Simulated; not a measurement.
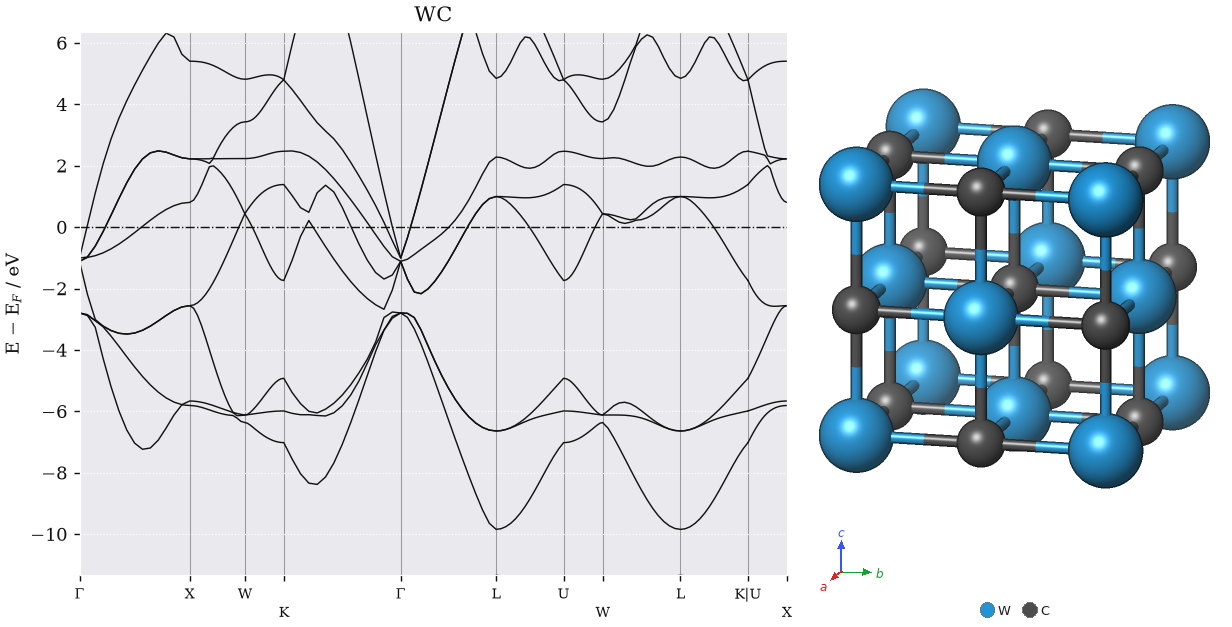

Band structure of rocksalt WC, space group Fm-3m (No. 225), 2 atoms in the primitive cell (cubic a = 4.385 Å), beside the structure. Computed with an electronic-structure code: RPBE, built-in PAW, no spin polarisation, no spin-orbit coupling, 10×10×10 k mesh, 420 eV cutoff, Fermi-Dirac smearing of 0.05 eV. Energies are counted from the Fermi level.

A metal: bands cross the Fermi level along this path. At X the nearest levels lie 2.56 eV below and 0.81 eV above the Fermi level.

Spin-orbit coupling is left out, which matters for W. The PAW data sets were made with another functional. The k mesh is thin for a metal, so its Fermi level is uncertain. The usual form of WC is hexagonal. Bands are joined in order of energy, so crossings between the computed points show as kinks or gaps.

Time and hardware: the RPBE band structure behind this (2 atoms in its input) took 1.3 s on 2 threads of Arm Neoverse V1, with a peak memory of 0.27 GiB. The host was shared with other jobs. The program was a development build.
